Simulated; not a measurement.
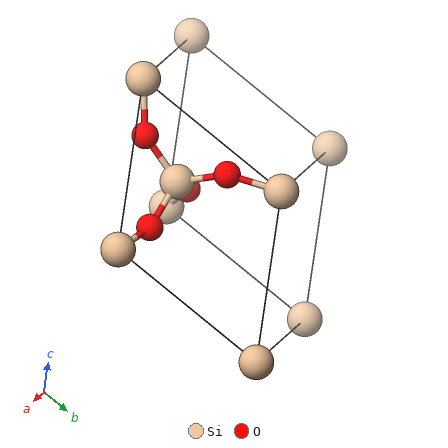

System: P on Si in SiO₂. The picture shows the cell.

Structure:
```
CELL_PARAMETERS angstrom
-2.51310 2.51310 3.68590
2.51310 -2.51310 3.68590
2.51310 2.51310 -3.68590
ATOMIC_POSITIONS crystal
Si 0.00000 0.00000 0.00000
Si 0.75000 0.25000 0.50000
O 0.37500 0.21750 0.34250
O 0.96750 0.62500 0.84250
O 0.78250 0.12500 0.15750
O 0.87500 0.03250 0.65750
```

Method: plane-wave DFT with PAW datasets, no spin-orbit coupling: charge states of a defect in a supercell, each relaxed, energies with the Fermi level at the host's valence band top, point-charge and alignment terms added, levels over that top; states with a carrier in a band of the host get no energy and no level, and a charge is named only where none of them lies lower; host gap over the whole zone. Level: PBE.

host atoms in supercell 24; wave cutoff 420 eV; k mesh 2×2×2; k shift (0.5, 0.5, 0.5) (mesh steps); xc grid 2; gaussian smearing 0.02 eV; start displacement 0 Å; electrons started on no chosen atoms; host gap 5.738 eV.

What does the calculation give for the formation energy of each charge state against the Fermi level?

Of the charges run, +1 is the lowest at every Fermi level in the gap, so no transition level between them lies inside it. Of the charges run, the lowest is +1 at the valence band top, +1 at mid-gap and +1 at the conduction band bottom, 5.74 eV higher. With the Fermi level at mid-gap the formation energy is 2.9 eV against the elements' standard states.

```tsv
charge	formation energy with the Fermi level at the valence band top (eV)
+1	0.06
0	5.85
```

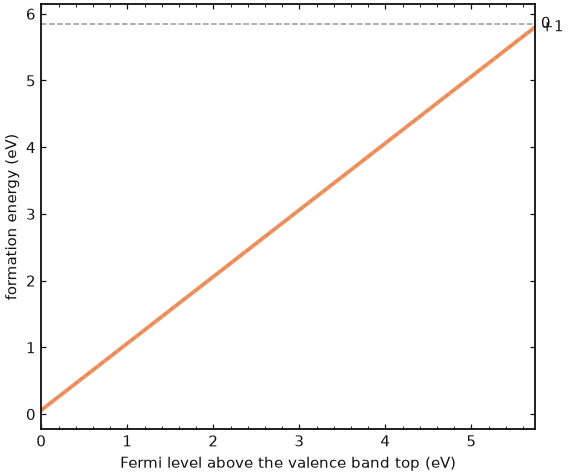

The thick line follows the lowest charge state; the axis spans the host's computed gap.

Note: no random start, atoms held to the supercell's symmetry; small supercell.

Wall time of the runs with 24 atoms in the input: PBE single point, 0.98 s; PBE relaxation (2 runs), 6.3 to 15 s each. They ran on 8 threads of Arm Neoverse V2. Launch command: `dft run input.yaml --threads 8 --pin off --max-ram 16384MiB --backend cpu --events-out ev --progress --plain --runs-dir out`. Each time covers all that its run computed. The machines were shared with other jobs. The program was a development build.
